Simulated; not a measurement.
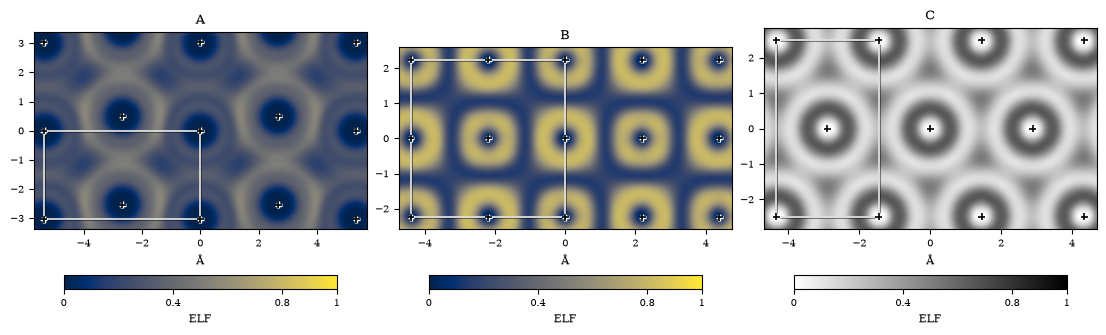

The electron localisation function of 3 systems, each on a plane through atoms (crosses mark nuclei in the plane).

All numbers below come from an electronic-structure code, DFT, PBE, PAW with the program's default frozen-core files, scalar-relativistic.

System 1: InSb, the (010) plane of the conventional cell. Space group Pmmn; changed on purpose from its base cell (zz strain of -1 %, PAW files); not relaxed (largest force 0.7 eV/Å); computed pressure about 19 GPa in this cell.

```yaml
crystal:
  lattice:
    - [5.35700, 0.00000, 0.00000]
    - [0.00000, 5.71200, 0.00000]
    - [0.00000, 0.00000, 3.03237]
  atoms:
    - { symbol: In, position: [0.00000, 0.00000, 0.00000] }
    - { symbol: In, position: [0.50000, 0.50000, 0.00000] }
    - { symbol: Sb, position: [0.50000, 0.00000, 0.83500] }
    - { symbol: Sb, position: [0.00000, 0.50000, 0.16500] }
```

System 2: Ti, the (011̄) plane of the conventional cell. Space group I4/mmm; changed on purpose from its base cell (equal xx and yy strain of +1 %, PAW files); computed pressure about 2 GPa in this cell; computed without spin polarisation.

```
Ti
1.0
     2.05030   -2.05030    0.00000
     2.05030    2.05030    0.00000
     0.00000    0.00000    4.06000
Ti
2
Direct
  0.00000 0.00000 0.00000
  0.50000 0.50000 0.50000
```

System 3: NbN, the (11̄0) plane of the conventional cell. Space group I4/mmm; changed on purpose from its base cell (equal xx and yy strain of +2 %, PAW files); computed pressure about −5 GPa in this cell.

```xyz
4
Lattice="2.2384 -2.2384 0.0000 2.2384 2.2384 0.0000 0.0000 0.0000 4.3890" Properties=species:S:1:pos:R:3 pbc="T T T"
Nb    2.2384    0.0000    0.0000
Nb    0.0000    0.0000    2.1945
N     0.0000    0.0000    0.0000
N     2.2384    0.0000    2.1945
```

Q: Match each panel to its system.

A: Panel A is system 1, InSb: the plane holds In and Sb. In–Sb (2.72 Å): the ELF reaches about 0.55 near the midpoint. Panel B is system 3, NbN: the plane holds Nb and N. Nb–N (2.19 Å): the ELF peaks at about 0.80 in the valence shell of N, 0.6 Å from its nucleus, and is about 0.15 at the midpoint (no shared electron pair shows on this line). Panel C is system 2, Ti: the plane holds Ti. Ti–Ti (2.89 Å): the ELF is about 0.20 at the midpoint (no localised pair shows between them).

Cost: 3 timed runs behind this took 3.9 to 21 s of wall time each, on one thread of Arm Neoverse V1 or Arm Neoverse V2. Launch command of the longest: `dft run input.yaml --threads 1 --pin off --max-ram 4096MiB --backend cpu --events-out ev --progress --plain --runs-dir out`. The hosts were shared with other jobs. The program was a development build.
